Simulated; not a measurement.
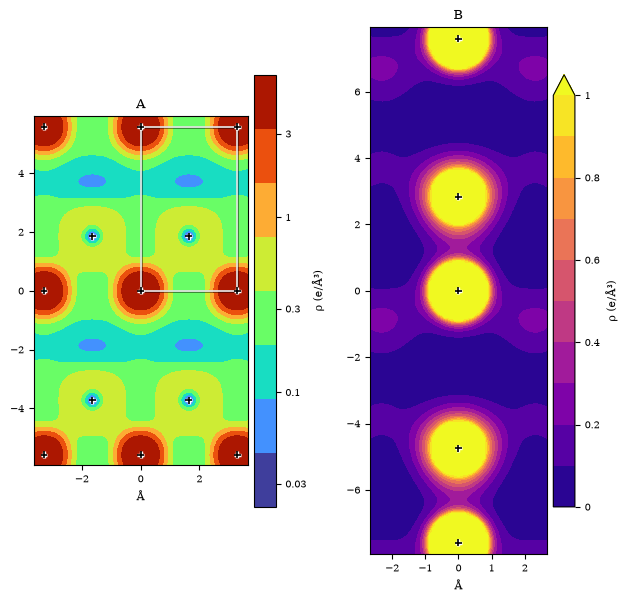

The valence charge density (pseudo) of 2 systems, each on a plane through atoms (crosses mark nuclei in the plane).

Method: DFT r2SCAN, scalar-relativistic, plane waves, PAW.

System 1: CdTe, the (100) plane of the calculation cell. Space group P6₃mc; a cell that goes back to a database of computed crystals (as listed there, or changed since), not necessarily the ambient phase.

System 2: MoP, the (110) plane of the conventional cell. Space group P-6m2; changed on purpose from its base cell (strain +0.000 along x and y, +0.030 along z, atoms carried along); computed pressure about −7 GPa in this cell; computed without spin polarisation.

```yaml
crystal:
  lattice:
    - [3.22300, 0.00000, 0.00000]
    - [-1.61150, 2.79120, 0.00000]
    - [0.00000, 0.00000, 3.28673]
  atoms:
    - { symbol: Mo, position: [0.00000, 0.00000, 0.00000] }
    - { symbol: P, position: [0.33333, 0.66667, 0.50000] }
```

### Which map belongs to which system?

Panel A is system 2, MoP: the plane holds Mo and P. Mo–P (2.48 Å): the density is about 0.52 e/Å³ at the midpoint. Panel B is system 1, CdTe: the plane holds Cd and Te. Cd–Te (2.84 Å): ρ at the midpoint is about 0.34 e/Å³.

Timing: of two timed runs behind this (r2SCAN single point; inputs of 2 to 8 atoms), the shorter took 40 s of wall time and the longer 63 s, on one thread of Intel Xeon Platinum 8259CL (Skylake/Cascade Lake). The hosts were shared with other jobs. The program was a development build.
